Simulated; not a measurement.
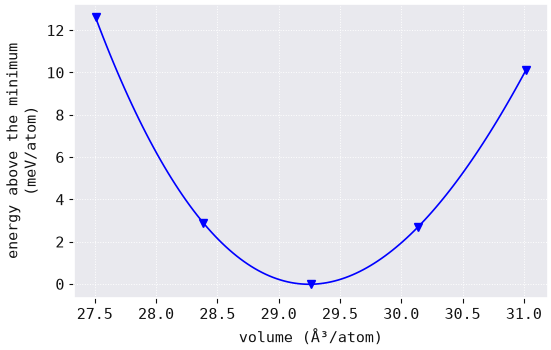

The plot gives the computed energy above the minimum against volume for CsHgCl₃, space group Pm-3m (No. 221).

The given structure:
```cif
data_structure
_symmetry_space_group_name_H-M 'P 1'
_symmetry_Int_Tables_number 1
_cell_length_a 5.2694
_cell_length_b 5.2694
_cell_length_c 5.2694
_cell_angle_alpha 90.000
_cell_angle_beta 90.000
_cell_angle_gamma 90.000
_cell_volume 146.31
loop_
_atom_site_label
_atom_site_type_symbol
_atom_site_fract_x
_atom_site_fract_y
_atom_site_fract_z
_atom_site_occupancy
Cs1 Cs 0.00000 0.00000 0.00000 1
Hg1 Hg 0.50000 0.50000 0.50000 1
Cl1 Cl 0.00000 0.50000 0.50000 1
Cl2 Cl 0.50000 0.00000 0.50000 1
Cl3 Cl 0.50000 0.50000 0.00000 1
```

Computed with an electronic-structure code: third-order Birch-Murnaghan fit to density functional energies at scaled volumes of the given relaxed cell, shape and atoms relaxed at each volume (as far as symmetry leaves them free); energies count from the fitted minimum; plane waves with PAW datasets, Γ-centred k mesh. Level: PBEsol, no spin polarisation.

wave cutoff 420 eV; k mesh 8×8×8; occupations Gaussian; smearing width 0.1 eV.

From this curve and the settings, what does the calculation give for the pressure at the same points?

The pressure falls from 2.47 GPa at volume 27.507 Å³/atom to −1.73 GPa at 31.018 Å³/atom, and changes sign near 29.25 Å³/atom.

```csv
volume (Å³/atom),pressure (GPa)
27.507,2.47
28.385,1.11
29.262,-0.02
30.140,-0.95
31.018,-1.73
```

Wall times with 5 atoms in the input, where recorded: PBEsol single point (4 runs), 4 to 4.6 s each; PBEsol cell relaxation, 9.4 s. They ran on one thread of Intel Xeon 6975P-C (Granite Rapids). Launch command: `dft run input.yaml --threads 1 --pin off --max-ram 2560MiB --backend cpu --events-out ev --progress --plain --runs-dir out`. The times give a sense of scale, and aren't a controlled comparison. The hosts were shared, and the program was a development build.
